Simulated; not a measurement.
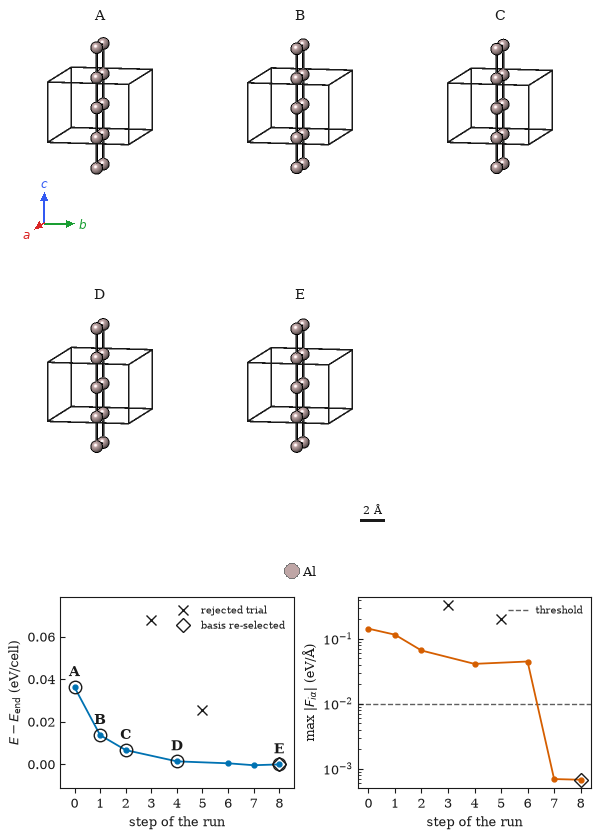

Frames of a relaxation of a wire of composition Al, marked on the history of the run. The picture is a ball-and-stick view of the cell of the calculation, with the vacuum cut short, seen slightly off an axis.

Case: ladder chain of atoms.

Computed with an electronic-structure code, DFT PBE, scalar-relativistic, plane waves, PAW.

Input
```yaml
crystal:
  lattice:
    - [11.7, 0.0, 0.0]
    - [0.0, 9.3, 0.0]
    - [0.0, 0.0, 5.1439347645]
  atoms:
    - { symbol: Al, position: [0.3845912072, 0.5, 0.0], spin: 0.5 }
    - { symbol: Al, position: [0.3845912072, 0.5, 0.5], spin: 0.5 }
    - { symbol: Al, position: [0.6154087928, 0.5, 0.0], spin: 0.5 }
    - { symbol: Al, position: [0.6154087928, 0.5, 0.5], spin: 0.5 }
basis:
  ecutwfc: 420
kpoints:
  mp_grid: { grid: [1, 1, 13] }
hamiltonian:
  xc: pbe
scf:
  occupations: { method: gaussian, width: 0.05 }
output:
  forces: true
  stress: true
  eigenvalues: true
  populations: true
  write_density: true
  write_potential: true
  elf: true
  volumetric_format: npy
magnetization:
  spin_polarized: true
relax:
  adjacent_minimum: "off"
  f_tol: 0.01
  max_steps: 45
  cell: { fix: [a, b, alpha, beta, gamma], stress_tol: 0.03 }
```

Command:
```bash
dft run input.yaml --threads 2 --pin off --max-ram 5120MiB --backend cpu --events-out ev --progress --plain --runs-dir out
```

> Describe the path.

Over 5 accepted moves (8 points after the start) the energy falls by 36.3 meV per cell of the calculation. The largest force component goes from 0.14 to 0.00068 eV/Å. The line search rejected the trial steps at points 3, 5 of the run, counted from 0. The SCF was repeated once at an unchanged geometry on a basis and grid sized afresh for the cell, which shifted the energy by 0.4 meV per cell of the calculation at most. The largest moves relative to the layer's centre, 0.005 Å, are those of Al1, Al2, Al3 and Al4. Along the periodic axis the drawn cell goes c 5.144 → 5.016 Å (−2.5 %). Near-neighbour distances that change, for instance: Al1–Al2 2.572 → 2.508 Å, Al1–Al3 2.701 → 2.690 Å. The program noted that the starting moments weren't kept. From step 0 to 1: Al atoms move most (0.03 Å), energy −22.5 meV per cell of the calculation. From step 1 to 2: energy −7.0 meV per cell of the calculation. From step 2 to 4: energy −5.3 meV per cell of the calculation. From step 4 to 8: energy −1.4 meV per cell of the calculation.

| step | E − E(0), meV/atom | largest force component, eV/Å | note |
| --- | --- | --- | --- |
| 0 | 0.00 | 0.1431 |  |
| 1 | -5.64 | 0.1156 |  |
| 2 | -7.40 | 0.0660 |  |
| 3 | 7.90 | 0.3254 | rejected |
| 4 | -8.72 | 0.0411 |  |
| 5 | -2.65 | 0.2010 | rejected |
| 6 | -8.95 | 0.0447 |  |
| 7 | -9.18 | 0.0007 |  |
| 8 | -9.08 | 0.0007 | same geometry, new basis |

Limits of the set-up: the k-point mesh is coarse for a cell with partly filled bands.

The PBE cell relaxation behind this (4 atoms in its input) took 3.3 min on 2 threads of Intel Xeon at 2.5 GHz (Skylake/Cascade Lake), with a peak memory of 0.7 GiB. The host was shared, so the time is rough. The program was a development build.
